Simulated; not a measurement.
System: Ca₃P₂O₈.

Input file:

```
crystal:
  lattice:
    - [2.6243505333, 1.5151694868, 6.2245]
    - [-2.6243505333, 1.5151694868, 6.2245]
    - [0.0, -3.0303389737, 6.2245]
  atoms:
    - { symbol: Ca, position: [0.0, 0.0, 0.0] }
    - { symbol: Ca, position: [0.2036, 0.2036, 0.2036] }
    - { symbol: Ca, position: [0.7964, 0.7964, 0.7964] }
    - { symbol: P, position: [0.4052, 0.4052, 0.4052] }
    - { symbol: P, position: [0.5948, 0.5948, 0.5948] }
    - { symbol: O, position: [0.3235, 0.3235, 0.3235] }
    - { symbol: O, position: [0.6765, 0.6765, 0.6765] }
    - { symbol: O, position: [0.2736, 0.7509, 0.2736] }
    - { symbol: O, position: [0.2736, 0.2736, 0.7509] }
    - { symbol: O, position: [0.7509, 0.2736, 0.2736] }
    - { symbol: O, position: [0.7264, 0.2491, 0.7264] }
    - { symbol: O, position: [0.2491, 0.7264, 0.7264] }
    - { symbol: O, position: [0.7264, 0.7264, 0.2491] }
kpoints:
  mp_grid: { grid: [5, 5, 5] }
scf:
  occupations: { method: fermi_dirac, width: 0.02 }
hamiltonian:
  xc: pbe
  pseudopotentials: { kind: paw }
output:
  forces: true
  stress: true
  populations: true
  efg:
    quadrupole_moments_barn: { Ca: -0.0408, O: -0.02558 }
    contact_densities: true
  write_density: true
  write_potential: true
  elf: true
  volumetric_format: npy
relax:
  f_tol: 0.02
  max_steps: 60
```

Launched as:

```sh
dft run input.yaml --threads 1 --pin off --max-ram 2560MiB --backend cpu --events-out ev --progress --plain --runs-dir out
```

Below, planes, directions and counts refer to the conventional cell (a = 5.25 Å, b = 5.25 Å, c = 18.67 Å, α = 90.00°, β = 90.00°, γ = 120.00°).

The fields are those of the relaxed geometry.

Space group R-3m; computed pressure about 3 GPa in this cell.

The calculation used DFT, PBE, plane-wave PAW, default files, scalar-relativistic.

Question: What will maps of the valence pseudo-density and electron localisation function show?

Answer: P–O (1.53 Å): the density is about 1.8 e/Å³ at the midpoint; the ELF peaks at about 0.85 between the atoms.
Ca–O (2.23 Å): ρ at the midpoint is about 0.33 e/Å³; the ELF peaks at about 0.85 in the valence shell of O, 0.6 Å from its nucleus, and drops to about 0.10 between the two atoms; a closed-shell, largely ionic contact.

Question: Does the calculation make it a metal, or give it a gap?

Answer: It is gapped, with a Kohn–Sham gap of 5.7 eV on the k-point mesh, an upper bound to the gap of this method.

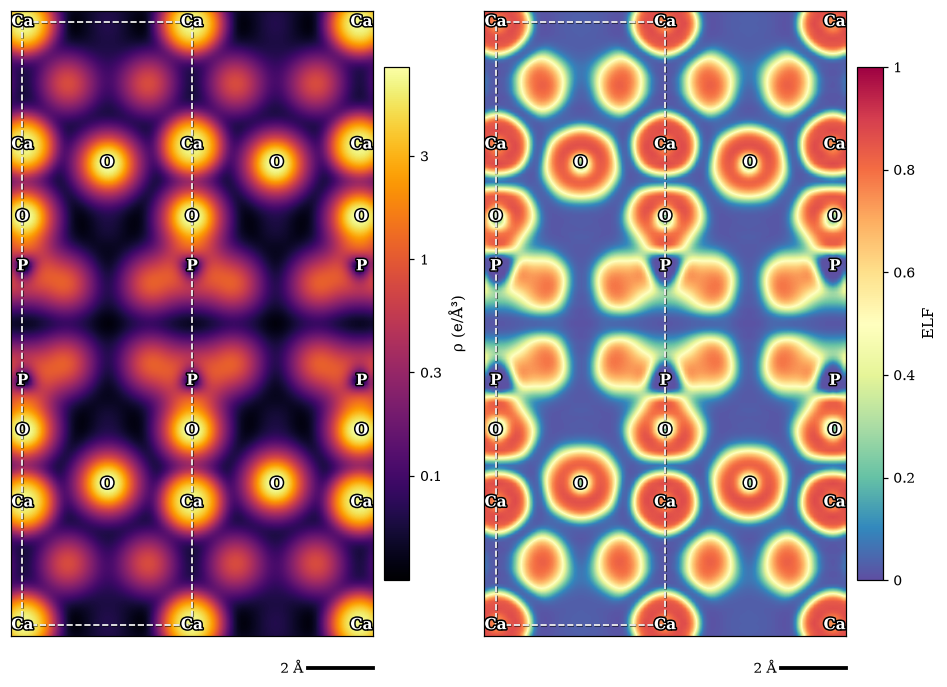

Computed valence pseudo-density and electron localisation function on the (010) plane of the conventional cell, in this order. Atoms just off the plane (O, 0.7 Å away) can leave unmarked features too.

The run behind this (13 atoms in its input) took 23 s of wall time on one thread of Intel Xeon Platinum 8488C (Sapphire Rapids). The host was shared with other jobs. The program was a development build.
